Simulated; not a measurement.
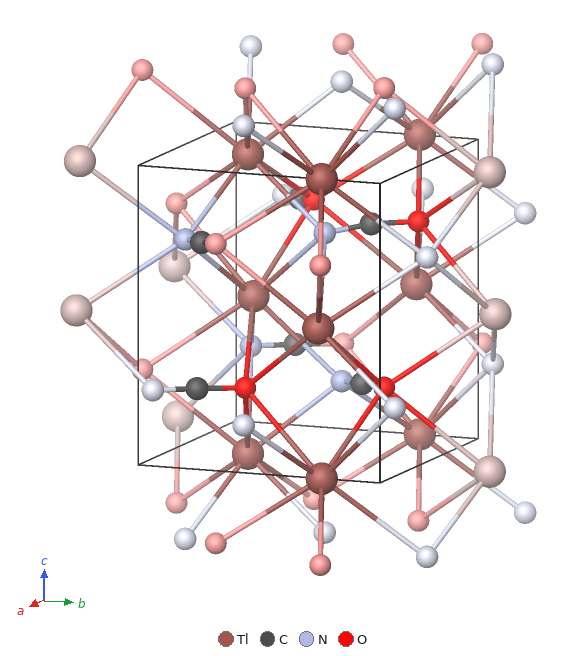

This ball-and-stick model is shown slightly off an axis. The lines enclose the simulation cell; boundary atoms appear with their images. Every bond is drawn to its end, so some atoms lie outside the box, in fainter colours.

Input used:
```yaml
crystal:
  lattice:
    - [0.0, 6.333258, 0.0]
    - [0.0, 0.0, -6.34326]
    - [-7.402688, 0.0, 0.0]
  atoms:
    - { symbol: Tl, position: [0.4778107232, 0.2650393963, 0.502253129] }
    - { symbol: Tl, position: [0.0032831775, 0.760491825, 0.0006792972] }
    - { symbol: Tl, position: [0.492003134, 0.2477632485, 0.9773281824] }
    - { symbol: Tl, position: [0.9932707011, 0.7419691357, 0.4995974916] }
    - { symbol: C, position: [0.9645018227, 0.247575027, 0.7526640185] }
    - { symbol: C, position: [0.5120675569, 0.7284720955, 0.243867701] }
    - { symbol: C, position: [0.0052504334, 0.2455305095, 0.2704063392] }
    - { symbol: C, position: [0.4691692948, 0.7482645485, 0.771685642] }
    - { symbol: "N", position: [0.825182448, 0.1236284821, 0.73458854] }
    - { symbol: "N", position: [0.381709012, 0.591075206, 0.2241404759] }
    - { symbol: "N", position: [0.5909416044, 0.6051953905, 0.7502885648] }
    - { symbol: "N", position: [0.1347908709, 0.1152405359, 0.2765053057] }
    - { symbol: O, position: [0.6452427519, 0.8733940443, 0.25887422] }
    - { symbol: O, position: [0.1122018395, 0.3666113048, 0.7768321708] }
    - { symbol: O, position: [0.862730123, 0.3870538109, 0.2607423365] }
    - { symbol: O, position: [0.3447204416, 0.8928849068, 0.7702897447] }
basis:
  ecutwfc: 420
kpoints:
  mp_grid: { grid: [4, 4, 4] }
hamiltonian:
  xc: pbe
  dispersion: d3bj
scf:
  occupations: { method: fermi_dirac, width: 0.0259 }
output:
  forces: true
  stress: true
  eigenvalues: true
  populations: true
```

Calculation details: DFT PBE+D3(BJ), scalar-relativistic, plane waves, PAW; E_cut = 420 eV, 4×4×4 k-mesh, Fermi-Dirac smearing of 0.026 eV, no spin polarisation.

> Is the electronic structure metallic or gapped?

A semiconductor at this level, with a gap of 2.54 eV on the k-mesh (the true edges may lie between mesh points, so the gap can be somewhat smaller).

> State the hydrostatic pressure.

The computed pressure is 1.5 GPa (compressed: it would expand). The stress isn't hydrostatic: its largest component is 2.9 GPa in size.

Its origin is a structure listed in the Materials Project. Later steps of the study changed the cell or its atoms. It went into a calculation with the program.

At this level of theory the cell isn't at rest (force components up to 4.1 eV/Å), so its distances can differ from those at equilibrium, the more so the softer the solid.

Time and hardware: the PBE+D3(BJ) single point behind this (16 atoms in its input) took 47 s (wall time) on 4 threads (processor not recorded). The program was a development build.
